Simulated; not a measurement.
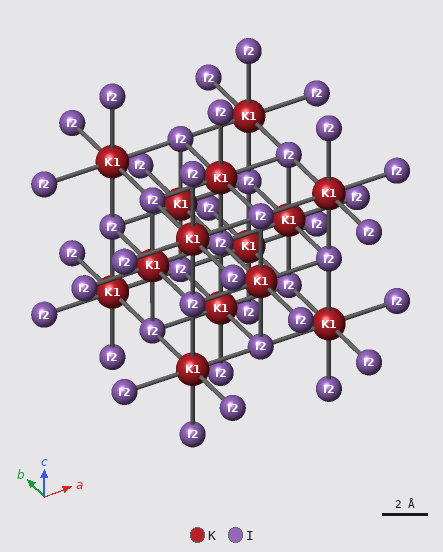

This is a symmetric starting cell of KI. A ball-and-stick model of the conventional cell (4 times the calculation's cell), seen from a free direction. Lengths and directions refer to the drawn axes.

Level of theory: DFT PBEsol, scalar-relativistic, plane waves, PAW. Settings: plane-wave cutoff 420 eV; k-point mesh 6 × 6 × 6; occupations gaussian; smearing width 0.02 eV; no spin polarisation.

The variant: All lengths are scaled by +3.1 % (volume +9.6 %), the atoms keeping their fractional coordinates. No relaxation follows. The starting cell wasn't computed here and needn't be at equilibrium, so the pressure needn't be due to the change alone.

Q: What does the calculation give for the changed structure?

A: Some distances before and after: I–K 3.525 → 3.634 Å. The space group stays Fm-3m (No. 225). The pressure is −1.0 GPa (not all of it need come from the change, since the unchanged cell can be under pressure at this level too). All forces vanish by symmetry.

The changed structure in the same view:

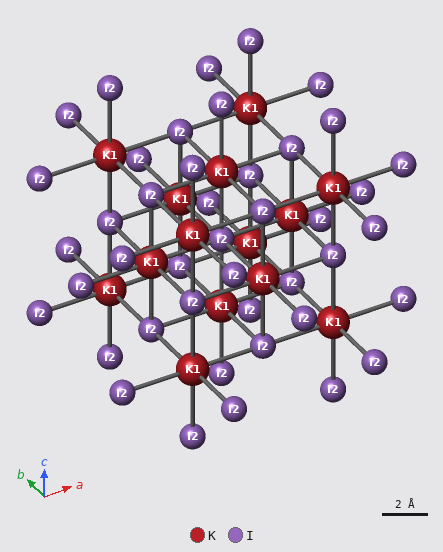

Run time: the PBEsol single point behind this (2 atoms in its input) took 5 s on one thread (processor not recorded). The command was `dft run input.yaml --threads 1 --pin off --max-ram 1331MiB --backend cpu --events-out ev --progress --plain --runs-dir out`. The program was a development build.
